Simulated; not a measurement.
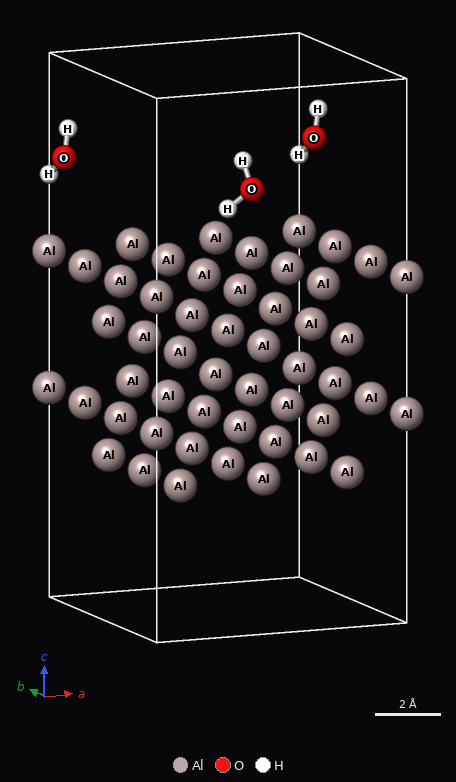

Figure 1. The starting structure (ball-and-stick view of the cell of the calculation, with the vacuum cut short, seen slightly off an axis). An atom can appear more than once, as a periodic image.

# Geometry relaxation, with input and output: Al$_{18}$H$_{2}$O (part 1 of 4)

- system: Al$_{18}$H$_{2}$O (slab, 42 atoms in the cell)
- method: DFT PBE+D3(BJ), scalar-relativistic, plane waves, PAW, no spin polarisation

The structure derives from an entry of the Crystallography Open Database. The input holds or restrains some coordinates. It belongs to a series of runs on one base structure; here: 2 H2O a cell, tilted, over a top Al site.

### What the program printed
```
Engine: dft, x86_64-unknown-linux-gnu
Pseudopotentials: kind: paw
Pseudopotential: Al, paw, valence charge 3, recommended cutoff 420 eV (normal), Al.paw
Pseudopotential: O, paw, valence charge 6, recommended cutoff 420 eV (normal), O.paw
Pseudopotential: H, paw, valence charge 1, recommended cutoff 420 eV (normal), H.paw
Functional definition: PBE
  parameter kappa = 0.804
  parameter beta = 0.06672455060314922
  exchange = pbe_x(kappa = kappa, mu = beta*pi^2/3)
  correlation = pbe_c(beta = beta)
Crystal: 42 atoms, lattice volume = 1814.729 Å³
Basis set: ecut = 420 eV, 35329 PW (Γ), exchange–correlation on 120×120×360 points (8 copies of the dense FFT grid, shifted against one another)
Bands: 104, of which v1, the nominal top of the filled ones, is band 62 counted from 1 (61 counted from 0)
Symmetry: 1 space group operations
Space group: P1 (ITA 1), of the structure as read, at distance tolerance 1.2e-4 Å
k-points: 5 of 9 (time reversal used)
Non-local potential: Al, projectors of the file, l = 0: 2, l = 1: 2, l = 2: 1
Non-local potential: O, projectors of the file, l = 0: 2, l = 1: 2, l = 2: 1
Non-local potential: H, projectors of the file, l = 0: 2, l = 1: 1
PAW form: soft (Blöchl's): semilocal exchange-correlation on the pseudo side does not see the compensation charge
PAW one-centre angular grid: Al, 110 points (default); XC on 64 Gauss nodes
PAW one-centre angular grid: O, 110 points (default); XC on 64 Gauss nodes
PAW one-centre angular grid: H, 110 points (default); XC on 64 Gauss nodes
Initial density: superposition of atomic densities (neutral atoms: chi_scale 0, normalization atom), corrected by the library's trained network
Initial wavefunctions: pseudopotential atomic-orbital guess
Functional: x = pbe(κ = 0.804, μ = 0.2195149727645171), c = pbe(β = 0.06672455060314922)
SCF iter   1: F=—  HF=-20549.187657 eV  |F-HF|=—  |Δ(HF+E_count)|=         —  Δρ=1.54e-3  dr2=3.67e-1  ethr=1.77e-3  p=0.040 e·Å  D=4.01e-3 V/Å  ΔV_dip=-0.10 eV  dr2_dipole=1.26e-3  V_vac-E_F(+/−)=3.99/4.10 eV  ⟨swp⟩=9.4  Hψ=3174  notcnv=0  defer=12
efield: sawtooth ramp at fractional position 0.9948 (placed from the atoms, in the widest stretch of the axis that holds none; the zero of the levels goes with the place), width 0.0400; the density the first Hamiltonian is built on has a dipole p = 0.040 e·Å; the dipole correction subtracts the counter field D = 4.01e-3 V/Å, which shifts the + side's vacuum level by -0.10 eV against the − side's; the planar-averaged density in the ramp window peaks in size at 3.3e-5 e/Å³
preconditioner: auto → LDOS  [insulator: Δε(μ)=0.176 eV  Ē_g=6.565 eV  σ=0.100 eV  W_gap=0.76  n_scr=178 (ndim 8)  ℏωp=9.5 eV  f_vac=0.529  D(μ)=7.42/eV (n_scr^D=18)  ε∞_Penn≈3.1  β→1.0]
SCF iter   2: F=—  HF=-20549.202648 eV  |F-HF|=—  |Δ(HF+E_count)|=   1.50e-2  Δρ=1.26e-3  dr2=2.88e-1  ethr=2.96e-4  p=0.313 e·Å  D=3.12e-2 V/Å  ΔV_dip=-0.79 eV  dr2_dipole=1.51e-4  V_vac-E_F(+/−)=3.75/4.55 eV  ⟨swp⟩=2.0  Hψ=928  notcnv=0  defer=124
SCF iter   3: F=—  HF=-20549.161175 eV  |F-HF|=—  |Δ(HF+E_count)|=   4.15e-2  Δρ=2.82e-4  dr2=2.28e-3  ethr=2.32e-4  p=0.229 e·Å  D=2.28e-2 V/Å  ΔV_dip=-0.58 eV  dr2_dipole=2.00e-4  V_vac-E_F(+/−)=3.78/4.36 eV  ⟨swp⟩=2.0  Hψ=549  notcnv=0  defer=124
SCF iter   4: F=—  HF=-20549.162993 eV  |F-HF|=—  |Δ(HF+E_count)|=   1.82e-3  Δρ=2.26e-4  dr2=9.87e-4  ethr=1.84e-6  p=0.249 e·Å  D=2.49e-2 V/Å  ΔV_dip=-0.63 eV  dr2_dipole=1.24e-4  V_vac-E_F(+/−)=3.75/4.38 eV  ⟨swp⟩=3.0  Hψ=889  notcnv=0  defer=54
SCF iter   5: F=—  HF=-20549.162879 eV  |F-HF|=—  |Δ(HF+E_count)|=   1.14e-4  Δρ=7.55e-5  dr2=9.30e-5  ethr=7.96e-7  p=0.249 e·Å  D=2.49e-2 V/Å  ΔV_dip=-0.63 eV  dr2_dipole=2.83e-6  V_vac-E_F(+/−)=3.74/4.38 eV  ⟨swp⟩=3.0  Hψ=720  notcnv=0  defer=54
SCF iter   6: F=-20549.162877 eV  HF=-20549.162876 eV  |F-HF|=7.78e-7  |Δ(HF+E_count)|=   2.68e-6  Δρ=1.29e-5  dr2=6.03e-6  ethr=3.23e-8  p=0.248 e·Å  D=2.48e-2 V/Å  ΔV_dip=-0.63 eV  dr2_dipole=1.07e-6  V_vac-E_F(+/−)=3.75/4.38 eV  ⟨swp⟩=40.2  Hψ=7265  notcnv=0
SCF 1 converged in 6 iterations: F = -20549.162877 eV  dr2 = 6.03e-6
  greatest PAW one-centre occupation: 0.871 electrons in one spin orbital (limit 2), on the O atom at site 39 (counted from 0), in its partial waves of l = 0
relax step   1: F+E_penalty+E_count = -20549.16287724 eV  Δ(F+E_penalty+E_count) = +0.000e0 eV  max|allowed force component| = 7.866e-1 eV/Å  Δτ_max = 0.0000 Å  (6 SCF iters, dr2 threshold 4.00e-5 eV, accepted)
Initial density: handed on by an earlier stage of this run
Initial wavefunctions: those handed on with the density
iter 1 solved again at ethr=2.73e-4 eV; its pass at ethr=3.10e-3 eV (dr2=3.39e-1 eV) is discarded
SCF iter   1: F=—  HF=-20549.350196 eV  |F-HF|=—  |Δ(HF+E_count)|=         —  Δρ=6.84e-3  dr2=3.41e-1  ethr=2.73e-4  p=0.248 e·Å  D=2.48e-2 V/Å  ΔV_dip=-0.63 eV  dr2_dipole=4.67e-4  V_vac-E_F(+/−)=3.76/4.39 eV  ⟨swp⟩=1.2  Hψ=2046  notcnv=0  defer=138
efield: sawtooth ramp at fractional position 0.9948 (handed on by an earlier solve), width 0.0400; the density the first Hamiltonian is built on has a dipole p = 0.248 e·Å; the dipole correction subtracts the counter field D = 2.48e-2 V/Å, which shifts the + side's vacuum level by -0.63 eV against the − side's; the planar-averaged density in the ramp window peaks in size at 3.2e-7 e/Å³
preconditioner: auto → LDOS  [insulator: Δε(μ)=0.149 eV  Ē_g=6.592 eV  σ=0.100 eV  W_gap=0.71  n_scr=178 (ndim 8)  ℏωp=9.5 eV  f_vac=0.528  D(μ)=11.55/eV (n_scr^D=40)  ε∞_Penn≈3.1  β→1.0]
SCF iter   2: F=—  HF=-20549.346056 eV  |F-HF|=—  |Δ(HF+E_count)|=   4.14e-3  Δρ=2.59e-3  dr2=1.31e-1  ethr=2.73e-4  p=0.126 e·Å  D=1.26e-2 V/Å  ΔV_dip=-0.32 eV  dr2_dipole=6.71e-5  V_vac-E_F(+/−)=4.08/4.40 eV  ⟨swp⟩=3.0  Hψ=726  notcnv=0  defer=138
SCF iter   3: F=—  HF=-20549.300452 eV  |F-HF|=—  |Δ(HF+E_count)|=   4.56e-2  Δρ=8.42e-4  dr2=9.50e-3  ethr=1.06e-4  p=0.194 e·Å  D=1.93e-2 V/Å  ΔV_dip=-0.49 eV  dr2_dipole=1.23e-5  V_vac-E_F(+/−)=3.91/4.40 eV  ⟨swp⟩=3.0  Hψ=856  notcnv=0  defer=139
SCF iter   4: F=—  HF=-20549.300513 eV  |F-HF|=—  |Δ(HF+E_count)|=   6.08e-5  Δρ=3.60e-4  dr2=1.81e-3  ethr=7.66e-6  p=0.202 e·Å  D=2.02e-2 V/Å  ΔV_dip=-0.51 eV  dr2_dipole=1.78e-6  V_vac-E_F(+/−)=3.88/4.40 eV  ⟨swp⟩=3.0  Hψ=743  notcnv=0  defer=139
SCF iter   5: F=—  HF=-20549.300082 eV  |F-HF|=—  |Δ(HF+E_count)|=   4.31e-4  Δρ=7.03e-5  dr2=6.72e-5  ethr=1.46e-6  p=0.199 e·Å  D=1.98e-2 V/Å  ΔV_dip=-0.50 eV  dr2_dipole=7.29e-8  V_vac-E_F(+/−)=3.89/4.40 eV  ⟨swp⟩=2.0  Hψ=585  notcnv=0  defer=139
SCF iter   6: F=-20549.300077 eV  HF=-20549.300081 eV  |F-HF|=3.53e-6  |Δ(HF+E_count)|=   1.71e-6  Δρ=2.36e-5  dr2=7.52e-6  ethr=3.12e-8  p=0.198 e·Å  D=1.98e-2 V/Å  ΔV_dip=-0.50 eV  dr2_dipole=5.15e-9  V_vac-E_F(+/−)=3.90/4.40 eV  ⟨swp⟩=32.4  Hψ=6836  notcnv=0
SCF 2 converged in 6 iterations: F = -20549.300077 eV  dr2 = 7.52e-6
  greatest PAW one-centre occupation: 0.870 electrons in one spin orbital (limit 2), on the O atom at site 39 (counted from 0), in its partial waves of l = 0
relax step   2: F+E_penalty+E_count = -20549.30007725 eV  Δ(F+E_penalty+E_count) = -1.372e-1 eV  max|allowed force component| = 4.753e-1 eV/Å  Δτ_max = 0.1981 Å  (6 SCF iters, dr2 threshold 3.87e-5 eV, accepted)
[... from here on the SCF iterations and repeated set-up lines of each step are left out, up to the last step ...]
SCF 3 converged in 6 iterations: F = -20549.305552 eV  dr2 = 1.32e-6
relax step   3: F+E_penalty+E_count = -20549.30555213 eV  Δ(F+E_penalty+E_count) = -5.475e-3 eV  max|allowed force component| = 1.385e0 eV/Å  Δτ_max = 0.1940 Å  (6 SCF iters, dr2 threshold 1.41e-5 eV, accepted)
SCF 4 converged in 6 iterations: F = -20549.418338 eV  dr2 = 7.88e-6
relax step   4: F+E_penalty+E_count = -20549.41833787 eV  Δ(F+E_penalty+E_count) = -1.128e-1 eV  max|allowed force component| = 3.341e-1 eV/Å  Δτ_max = 0.2000 Å  (6 SCF iters, dr2 threshold 1.00e-4 eV, accepted)
SCF 5 converged in 6 iterations: F = -20549.448170 eV  dr2 = 6.89e-6
relax step   5: F+E_penalty+E_count = -20549.44817003 eV  Δ(F+E_penalty+E_count) = -2.983e-2 eV  max|allowed force component| = 3.371e-1 eV/Å  Δτ_max = 0.1948 Å  (6 SCF iters, dr2 threshold 6.98e-6 eV, accepted)
SCF 6 converged in 7 iterations: F = -20549.471227 eV  dr2 = 8.32e-8
relax step   6: F+E_penalty+E_count = -20549.47122670 eV  Δ(F+E_penalty+E_count) = -2.306e-2 eV  max|allowed force component| = 2.259e-1 eV/Å  Δτ_max = 0.1337 Å  (7 SCF iters, dr2 threshold 7.10e-6 eV, accepted)
SCF 7 converged in 6 iterations: F = -20549.491685 eV  dr2 = 1.48e-6
relax step   7: F+E_penalty+E_count = -20549.49168478 eV  Δ(F+E_penalty+E_count) = -2.046e-2 eV  max|allowed force component| = 4.678e-1 eV/Å  Δτ_max = 0.1947 Å  (6 SCF iters, dr2 threshold 2.29e-5 eV, accepted)
SCF 8 converged in 5 iterations: F = -20549.515831 eV  dr2 = 2.44e-5
relax step   8: F+E_penalty+E_count = -20549.51583059 eV  Δ(F+E_penalty+E_count) = -2.415e-2 eV  max|allowed force component| = 6.714e-1 eV/Å  Δτ_max = 0.1976 Å  (5 SCF iters, dr2 threshold 9.83e-5 eV, accepted)
SCF 9 converged in 6 iterations: F = -20549.556928 eV  dr2 = 1.82e-6
relax step   9: F+E_penalty+E_count = -20549.55692772 eV  Δ(F+E_penalty+E_count) = -4.110e-2 eV  max|allowed force component| = 7.090e-1 eV/Å  Δτ_max = 0.1945 Å  (6 SCF iters, dr2 threshold 1.00e-4 eV, accepted)
SCF 10 converged in 6 iterations: F = -20549.604086 eV  dr2 = 1.65e-6
relax step  10: F+E_penalty+E_count = -20549.60408589 eV  Δ(F+E_penalty+E_count) = -4.716e-2 eV  max|allowed force component| = 5.026e-1 eV/Å  Δτ_max = 0.1959 Å  (6 SCF iters, dr2 threshold 1.00e-4 eV, accepted)
SCF 11 converged in 6 iterations: F = -20549.626956 eV  dr2 = 2.67e-6
relax step  11: F+E_penalty+E_count = -20549.62695649 eV  Δ(F+E_penalty+E_count) = -2.287e-2 eV  max|allowed force component| = 3.064e-1 eV/Å  Δτ_max = 0.1911 Å  (6 SCF iters, dr2 threshold 1.00e-4 eV, accepted)
SCF 12 converged in 6 iterations: F = -20549.644901 eV  dr2 = 4.78e-6
relax step  12: F+E_penalty+E_count = -20549.64490087 eV  Δ(F+E_penalty+E_count) = -1.794e-2 eV  max|allowed force component| = 3.020e-1 eV/Å  Δτ_max = 0.1973 Å  (6 SCF iters, dr2 threshold 3.49e-5 eV, accepted)
SCF 13 converged in 6 iterations: F = -20549.660188 eV  dr2 = 1.96e-6
relax step  13: F+E_penalty+E_count = -20549.66018763 eV  Δ(F+E_penalty+E_count) = -1.529e-2 eV  max|allowed force component| = 5.193e-1 eV/Å  Δτ_max = 0.1951 Å  (6 SCF iters, dr2 threshold 3.39e-5 eV, accepted)
SCF 14 converged in 6 iterations: F = -20549.680189 eV  dr2 = 1.24e-6
relax step  14: F+E_penalty+E_count = -20549.68018865 eV  Δ(F+E_penalty+E_count) = -2.000e-2 eV  max|allowed force component| = 2.803e-1 eV/Å  Δτ_max = 0.1964 Å  (6 SCF iters, dr2 threshold 1.00e-4 eV, accepted)
SCF 15 converged in 6 iterations: F = -20549.701922 eV  dr2 = 1.03e-6
relax step  15: F+E_penalty+E_count = -20549.70192179 eV  Δ(F+E_penalty+E_count) = -2.173e-2 eV  max|allowed force component| = 1.182e-1 eV/Å  Δτ_max = 0.1947 Å  (6 SCF iters, dr2 threshold 2.29e-5 eV, accepted)
SCF 16 converged in 6 iterations: F = -20549.720199 eV  dr2 = 1.63e-6
relax step  16: F+E_penalty+E_count = -20549.72019890 eV  Δ(F+E_penalty+E_count) = -1.828e-2 eV  max|allowed force component| = 4.989e-1 eV/Å  Δτ_max = 0.1943 Å  (6 SCF iters, dr2 threshold 2.49e-6 eV, accepted)
SCF 17 converged in 6 iterations: F = -20549.753091 eV  dr2 = 1.36e-6
relax step  17: F+E_penalty+E_count = -20549.75309098 eV  Δ(F+E_penalty+E_count) = -3.289e-2 eV  max|allowed force component| = 1.036e-1 eV/Å  Δτ_max = 0.1925 Å  (6 SCF iters, dr2 threshold 4.43e-5 eV, accepted)
SCF 18 converged in 8 iterations: F = -20549.790045 eV  dr2 = 8.62e-9
relax step  18: F+E_penalty+E_count = -20549.79004459 eV  Δ(F+E_penalty+E_count) = -3.695e-2 eV  max|allowed force component| = 9.321e-2 eV/Å  Δτ_max = 0.1978 Å  (8 SCF iters, accepted)
SCF 19 converged in 8 iterations: F = -20549.833978 eV  dr2 = 9.64e-9
relax step  19: F+E_penalty+E_count = -20549.83397800 eV  Δ(F+E_penalty+E_count) = -4.393e-2 eV  max|allowed force component| = 2.156e-1 eV/Å  Δτ_max = 0.1927 Å  (8 SCF iters, accepted)
SCF 20 converged in 6 iterations: F = -20549.872349 eV  dr2 = 1.26e-6
relax step  20: F+E_penalty+E_count = -20549.87234880 eV  Δ(F+E_penalty+E_count) = -3.837e-2 eV  max|allowed force component| = 1.916e-1 eV/Å  Δτ_max = 0.2000 Å  (6 SCF iters, dr2 threshold 3.77e-5 eV, accepted)
SCF 21 converged in 6 iterations: F = -20549.935976 eV  dr2 = 2.12e-6
relax step  21: F+E_penalty+E_count = -20549.93597554 eV  Δ(F+E_penalty+E_count) = -6.363e-2 eV  max|allowed force component| = 2.210e-1 eV/Å  Δτ_max = 0.1930 Å  (6 SCF iters, dr2 threshold 2.90e-5 eV, accepted)
SCF 22 converged in 6 iterations: F = -20549.978670 eV  dr2 = 2.04e-6
relax step  22: F+E_penalty+E_count = -20549.97866954 eV  Δ(F+E_penalty+E_count) = -4.269e-2 eV  max|allowed force component| = 2.006e-1 eV/Å  Δτ_max = 0.1950 Å  (6 SCF iters, dr2 threshold 3.86e-5 eV, accepted)
SCF 23 converged in 6 iterations: F = -20550.007857 eV  dr2 = 9.88e-7
relax step  23: F+E_penalty+E_count = -20550.00785712 eV  Δ(F+E_penalty+E_count) = -2.919e-2 eV  max|allowed force component| = 1.684e-1 eV/Å  Δτ_max = 0.1933 Å  (6 SCF iters, dr2 threshold 3.31e-5 eV, accepted)
SCF 24 converged in 6 iterations: F = -20550.028303 eV  dr2 = 1.14e-6
relax step  24: F+E_penalty+E_count = -20550.02830254 eV  Δ(F+E_penalty+E_count) = -2.045e-2 eV  max|allowed force component| = 9.028e-2 eV/Å  Δτ_max = 0.1947 Å  (6 SCF iters, dr2 threshold 2.00e-5 eV, accepted)
SCF 25 converged in 7 iterations: F = -20550.046730 eV  dr2 = 2.11e-7
relax step  25: F+E_penalty+E_count = -20550.04673020 eV  Δ(F+E_penalty+E_count) = -1.843e-2 eV  max|allowed force component| = 2.275e-1 eV/Å  Δτ_max = 0.1950 Å  (7 SCF iters, dr2 threshold 2.34e-6 eV, accepted)
SCF 26 converged in 6 iterations: F = -20550.058171 eV  dr2 = 1.75e-6
relax step  26: F+E_penalty+E_count = -20550.05817149 eV  Δ(F+E_penalty+E_count) = -1.144e-2 eV  max|allowed force component| = 2.789e-1 eV/Å  Δτ_max = 0.1951 Å  (6 SCF iters, dr2 threshold 1.49e-5 eV, accepted)
SCF 27 converged in 6 iterations: F = -20550.069103 eV  dr2 = 2.08e-6
relax step  27: F+E_penalty+E_count = -20550.06910257 eV  Δ(F+E_penalty+E_count) = -1.093e-2 eV  max|allowed force component| = 9.916e-2 eV/Å  Δτ_max = 0.1948 Å  (6 SCF iters, dr2 threshold 7.78e-5 eV, accepted)
SCF 28 converged in 8 iterations: F = -20550.073465 eV  dr2 = 6.74e-9
relax step  28: F+E_penalty+E_count = -20550.07346463 eV  Δ(F+E_penalty+E_count) = -4.362e-3 eV  max|allowed force component| = 5.066e-2 eV/Å  Δτ_max = 0.1646 Å  (8 SCF iters, accepted)
SCF 29 converged in 7 iterations: F = -20550.076207 eV  dr2 = 9.46e-8
relax step  29: F+E_penalty+E_count = -20550.07620656 eV  Δ(F+E_penalty+E_count) = -2.742e-3 eV  max|allowed force component| = 8.406e-2 eV/Å  Δτ_max = 0.1736 Å  (7 SCF iters, accepted)
SCF 30 converged in 7 iterations: F = -20550.077055 eV  dr2 = 7.78e-8
relax step  30: F+E_penalty+E_count = -20550.07705474 eV  Δ(F+E_penalty+E_count) = -8.482e-4 eV  max|allowed force component| = 1.412e-1 eV/Å  Δτ_max = 0.1688 Å  (7 SCF iters, dr2 threshold 1.84e-6 eV, accepted)
SCF 31 converged in 5 iterations: F = -20550.078011 eV  dr2 = 1.55e-6
relax step  31: F+E_penalty+E_count = -20550.07801102 eV  Δ(F+E_penalty+E_count) = -9.563e-4 eV  max|allowed force component| = 1.368e-1 eV/Å  Δτ_max = 0.0728 Å  (5 SCF iters, dr2 threshold 1.99e-5 eV, accepted)
SCF 32 converged in 5 iterations: F = -20550.079475 eV  dr2 = 8.67e-7
relax step  32: F+E_penalty+E_count = -20550.07947505 eV  Δ(F+E_penalty+E_count) = -1.464e-3 eV  max|allowed force component| = 3.515e-2 eV/Å  Δτ_max = 0.0317 Å  (5 SCF iters, dr2 threshold 1.76e-5 eV, accepted)
SCF 33 converged in 3 iterations: F = -20550.079475 eV  dr2 = 6.96e-8
relax step  33: F+E_penalty+E_count = -20550.07947542 eV  Δ(F+E_penalty+E_count) = -3.713e-7 eV  max|allowed force component| = 3.547e-2 eV/Å  Δτ_max = 0.0000 Å  (3 SCF iters, accepted)
SCF 34 converged in 7 iterations: F = -20550.080073 eV  dr2 = 6.32e-9
relax step  34: F+E_penalty+E_count = -20550.08007265 eV  Δ(F+E_penalty+E_count) = -5.972e-4 eV  max|allowed force component| = 1.488e-2 eV/Å  Δτ_max = 0.0457 Å  (7 SCF iters, accepted)
SCF 35 converged in 9 iterations: F = -20550.080763 eV  dr2 = 2.82e-10
relax step  35: F+E_penalty+E_count = -20550.08076319 eV  Δ(F+E_penalty+E_count) = -6.905e-4 eV  max|allowed force component| = 2.775e-2 eV/Å  Δτ_max = 0.1028 Å  (9 SCF iters, accepted)
SCF 36 converged in 9 iterations: F = -20550.081085 eV  dr2 = 2.14e-10
relax step  36: F+E_penalty+E_count = -20550.08108465 eV  Δ(F+E_penalty+E_count) = -3.215e-4 eV  max|allowed force component| = 4.727e-2 eV/Å  Δτ_max = 0.0870 Å  (9 SCF iters, accepted)
SCF 37 converged in 5 iterations: F = -20550.081271 eV  dr2 = 2.76e-7
relax step  37: F+E_penalty+E_count = -20550.08127065 eV  Δ(F+E_penalty+E_count) = -1.860e-4 eV  max|allowed force component| = 3.266e-2 eV/Å  Δτ_max = 0.0259 Å  (5 SCF iters, dr2 threshold 2.23e-6 eV, accepted)
iter 1 solved again at ethr=2.95e-10 eV; its pass at ethr=3.10e-3 eV (dr2=3.66e-7 eV) is discarded
SCF iter   1: F=—  HF=-20550.079363 eV  |F-HF|=—  |Δ(HF+E_count)|=         —  Δρ=4.36e-6  dr2=3.82e-7  ethr=2.95e-10  p=0.247 e·Å  D=2.46e-2 V/Å  ΔV_dip=-0.63 eV  dr2_dipole=5.51e-8  V_vac-E_F(+/−)=3.74/4.36 eV  ⟨swp⟩=1.6  Hψ=1243  notcnv=0
efield: sawtooth ramp at fractional position 0.9948 (handed on by an earlier solve), width 0.0400; the density the first Hamiltonian is built on has a dipole p = 0.247 e·Å; the dipole correction subtracts the counter field D = 2.46e-2 V/Å, which shifts the + side's vacuum level by -0.63 eV against the − side's; the planar-averaged density in the ramp window peaks in size at 5.1e-7 e/Å³
preconditioner: auto → LDOS  [insulator: Δε(μ)=0.182 eV  Ē_g=6.713 eV  σ=0.100 eV  W_gap=0.77  n_scr=178 (ndim 8)  ℏωp=9.5 eV  f_vac=0.532  D(μ)=8.06/eV (n_scr^D=26)  ε∞_Penn≈3.0  β→1.0]
SCF iter   2: F=—  HF=-20550.081271 eV  |F-HF|=—  |Δ(HF+E_count)|=   1.91e-3  Δρ=6.27e-6  dr2=8.00e-7  ethr=2.95e-10  p=0.247 e·Å  D=2.46e-2 V/Å  ΔV_dip=-0.63 eV  dr2_dipole=1.29e-7  V_vac-E_F(+/−)=3.74/4.37 eV  ⟨swp⟩=3.0  Hψ=833  notcnv=0
SCF iter   3: F=-20550.081271 eV  HF=-20550.081271 eV  |F-HF|=8.95e-10  |Δ(HF+E_count)|=   1.79e-8  Δρ=1.10e-6  dr2=1.73e-8  ethr=8.06e-11  p=0.247 e·Å  D=2.46e-2 V/Å  ΔV_dip=-0.63 eV  dr2_dipole=3.67e-10  V_vac-E_F(+/−)=3.74/4.36 eV  ⟨swp⟩=11.6  Hψ=3809  notcnv=0
SCF 38 converged in 3 iterations: F = -20550.081271 eV  dr2 = 1.73e-8
relax step  38: F+E_penalty+E_count = -20550.08127084 eV  Δ(F+E_penalty+E_count) = -1.946e-7 eV  max|allowed force component| = 3.231e-2 eV/Å  Δτ_max = 0.0000 Å  (3 SCF iters, accepted)
```

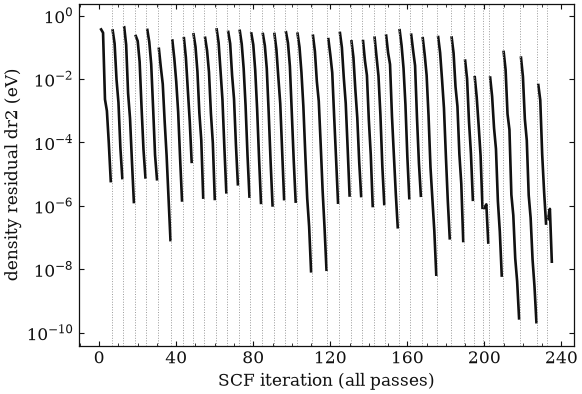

Figure 2. Convergence of the self-consistent field: density residual dr2 against the SCF iteration. The dotted lines part the SCF passes of the relaxation: geometry steps, rejected trials and re-solves on a re-selected basis. The 38 passes take 3 to 9 iterations each, 235 in all.

The PBE+D3(BJ) relaxation behind this (42 atoms in its input) took 12 min (wall time) on 4 threads of Intel Xeon 6975P-C (Granite Rapids), with a peak memory of 3.9 GiB. Command: `dft run input.yaml --threads 4 --pin off --max-ram 10240MiB --backend cpu --events-out ev --progress --plain --runs-dir out`. The host was shared with other jobs. The program was a development build.
